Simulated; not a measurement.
SnAs: several calculations on one system

Part 1: Relaxation

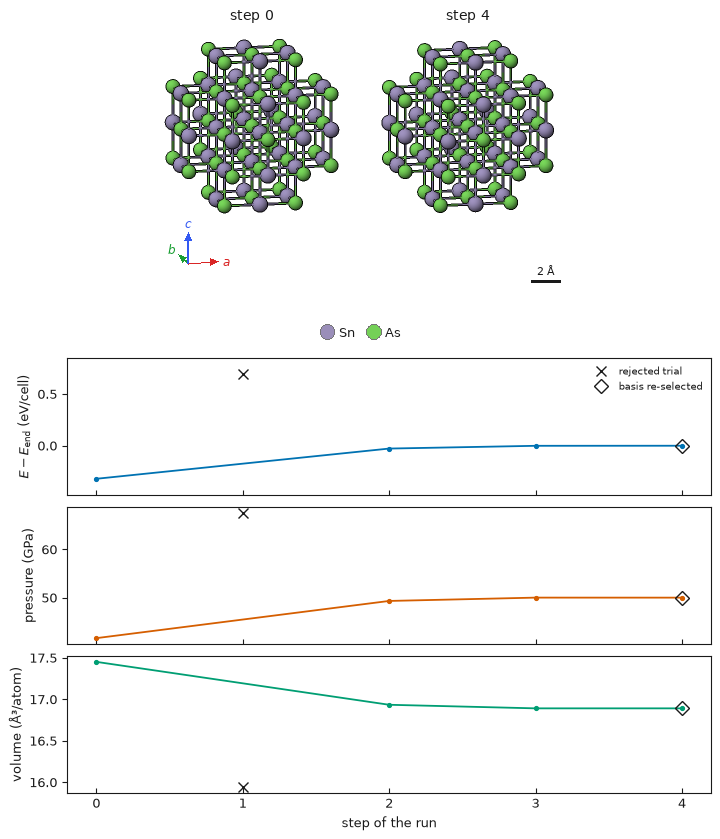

First and last geometry of a relaxation of crystalline SnAs (set up in Fm-3m), with the history of the run. Style: ball-and-stick. Shown: the conventional cell (4 times the calculation's cell), slightly off an axis. Lengths and directions refer to the drawn axes.

Case: relaxed at 50 GPa.

Theory: DFT PBEsol, scalar-relativistic, plane waves, PAW.

Input
```yaml
crystal:
  lattice:
    - [0.0, 2.5938801365, 2.5938801365]
    - [2.5938801365, 0.0, 2.5938801365]
    - [2.5938801365, 2.5938801365, 0.0]
  atoms:
    - { symbol: Sn, position: [0.0, 0.0, 0.0] }
    - { symbol: As, position: [0.5, 0.5, 0.5] }
basis:
  ecutwfc: 420
kpoints:
  mp_grid: { grid: [14, 14, 14] }
hamiltonian:
  xc: pbesol
scf:
  occupations: { method: gaussian, width: 0.1 }
output:
  forces: true
  stress: true
  eigenvalues: true
  write_density: true
  write_potential: true
  elf: true
  volumetric_format: npy
relax:
  adjacent_minimum: "off"
  f_tol: 0.008
  max_steps: 50
  cell: { stress_tol: 0.08, p_target: 50.0 }
```

Run as
```bash
dft run input.yaml --threads 1 --pin off --max-ram 2560MiB --backend cpu --events-out ev --progress --plain --runs-dir out
```

> Did the run converge, and what did it change?

It converged. The atoms keep their places relative to the cell (all moves are under 0.005 Å). Cell: a = b = c 5.188 → 5.132 Å (−1.1 %). Volume −3.2 %. Near-neighbour distances that change, for instance: Sn1–As2 2.594 → 2.566 Å. The space group stays Fm-3m (No. 225). Over 2 accepted moves (4 points after the start) the energy rises by 0.320 eV per cell of the calculation. With the target pressure of 50 GPa, the enthalpy E + pV changes by −29.9 meV per cell of the calculation. All forces vanish by symmetry, so only the cell relaxes. Pressure: 41.63 GPa at the start and 50.02 GPa at the end. The line search rejected the trial step at point 1 of the run, counted from 0. The SCF was repeated once at an unchanged geometry on a basis and grid sized afresh for the cell, which shifted the energy by 0.7 meV per cell of the calculation at most. The run took 36 s on 1 thread of Arm Neoverse N1, with other jobs on the host, peak memory 0.37 GiB.

```tsv
step	E − E(0), meV/atom	pressure, GPa	volume, Å³/atom	note
0	0.00	41.63	17.452	
1	504.80	67.57	15.943	rejected
2	146.23	49.34	16.935	
3	159.59	50.03	16.892	
4	159.92	50.02	16.892	same geometry, new basis
```

Part 2: Relaxation

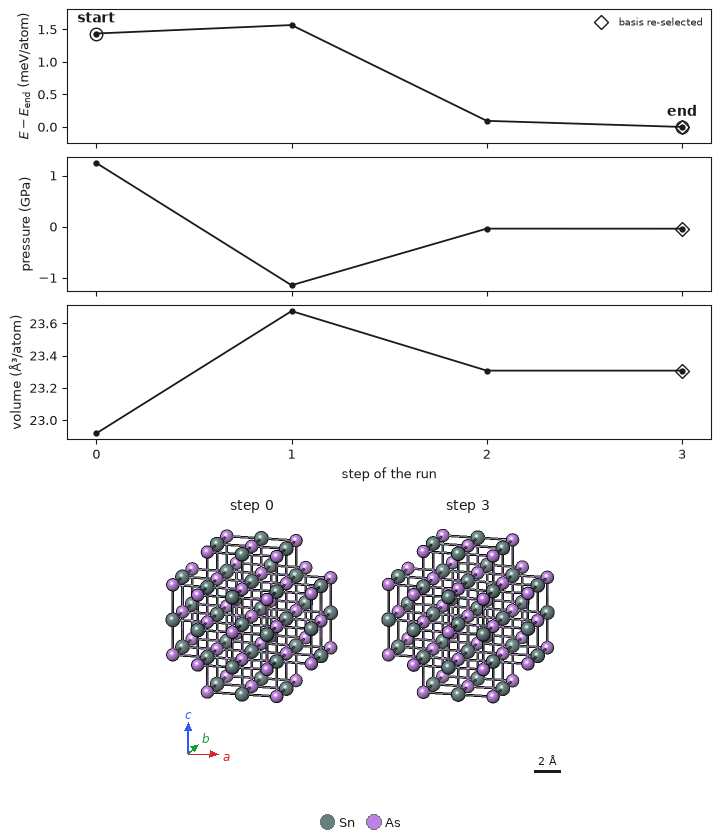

First and last geometry of a relaxation of solid SnAs (set up in Fm-3m), with the history of the run. Style: ball-and-stick. Shown: the conventional cell (4 times the calculation's cell), slightly off an axis. Lengths and directions refer to the drawn axes.

Level of theory: DFT PBEsol, scalar-relativistic, plane waves, PAW. Set-up: plane-wave cutoff 420 eV; k-point mesh 12 × 12 × 12; occupations gaussian; smearing width 0.1 eV; no spin polarisation; cell and atoms relaxed; force threshold 0.005 eV/Å; at most 80 steps.

### What do the curves and the structures tell?

It converged. The energy falls by 1.4 meV per atom in 2 accepted moves (3 points after the start). All forces vanish by symmetry, so only the cell relaxes. The pressure goes from 1.25 to −0.04 GPa. The SCF was repeated once at an unchanged geometry on a basis and grid sized afresh for the cell, which shifted the energy by 0.1 meV per atom at most. The atoms keep their places relative to the cell (all moves are under 0.005 Å). Cell: a = b = c 5.681 → 5.713 Å (+0.6 %). Volume +1.7 %. Among the contacts that change: As–Sn 2.841 → 2.856 Å. The space group stays Fm-3m (No. 225). The run took 23 s on 1 thread of Arm Neoverse N1, on a shared host, peak memory 0.37 GiB.

| step | E − E(0), meV/atom | pressure, GPa | volume, Å³/atom | note |
| --- | --- | --- | --- | --- |
| 0 | 0.00 | 1.25 | 22.918 |  |
| 1 | 0.13 | -1.14 | 23.677 |  |
| 2 | -1.34 | -0.04 | 23.308 |  |
| 3 | -1.44 | -0.04 | 23.308 | same geometry, new basis |

Part 3: A change

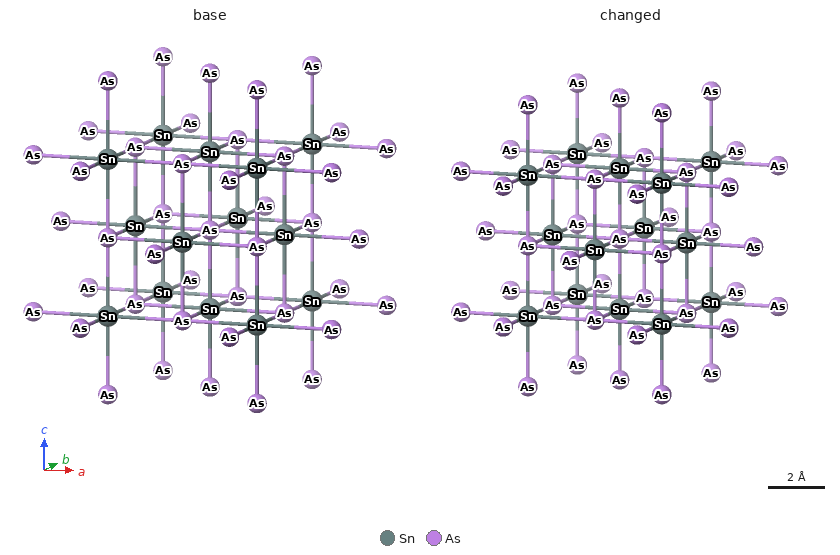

Left: crystalline SnAs (set up in Fm-3m). Right: the same structure after one change, at the same scale. The picture is a ball-and-stick view of the conventional cell (4 times the calculation's cell), seen slightly off an axis. Lengths and directions refer to the drawn axes.

Method: DFT PBEsol, scalar-relativistic, plane waves, PAW. Set-up: plane-wave cutoff 420 eV; occupations gaussian; smearing width 0.1 eV; no spin polarisation. The k-mesh is chosen for each cell (12×12×12, 14×14×14).

The crystal is put under a hydrostatic pressure of 50 GPa. Cell and atoms are relaxed at that pressure.

What does the change do?

Answer. It costs 739 meV per atom. (The two runs use different k-meshes.) The pressure goes from 0.0 to 50.0 GPa. The volume changes by −27.5 %, with a = b = c 5.713 → 5.132 Å (−10.2 %). No atom moves by more than 0.005 Å relative to the cell. Near-neighbour distances before and after: As–Sn 2.856 → 2.566 Å. The space group stays Fm-3m (No. 225).
